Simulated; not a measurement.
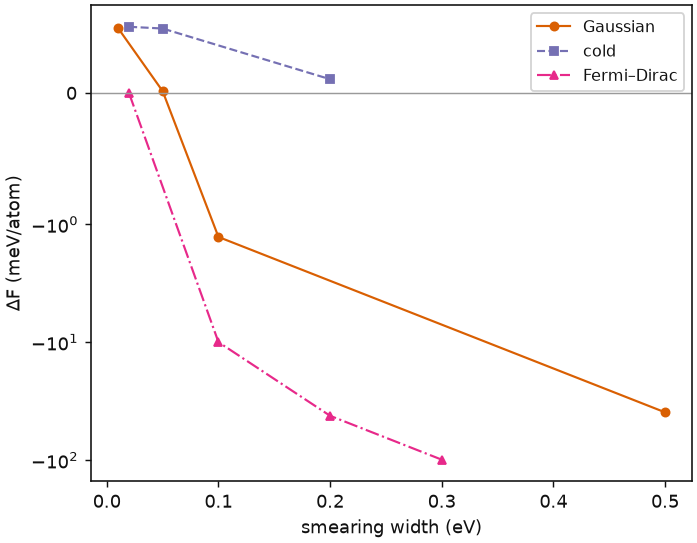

Free energy against smearing width for several smearing schemes.
System: TiSi (Amm2, 2 atoms in the cell).
Method: DFT PBEsol, scalar-relativistic, plane waves, PAW; cutoff 420 eV, 12×16×16 k-mesh.
ΔF is counted from the tetrahedron result.

### Which schemes tolerate a large width?

Gaussian smearing: −39 meV/atom at 0.5 eV. Cold smearing: within 1 meV/atom of zero at 0.2 eV. Fermi–Dirac smearing: −99 meV/atom at 0.3 eV. Plain smearing lowers the free energy by a term of second order in the width; Methfessel–Paxton and cold smearing are built to cancel that term.

Cost: 12 timed runs behind this (PBEsol single point; inputs of 2 atoms) took 19 to 35 s of wall time each (median 24 s), on one thread of Intel Xeon at 2.7 GHz. The hosts were shared, so the times are rough. The program was a development build.
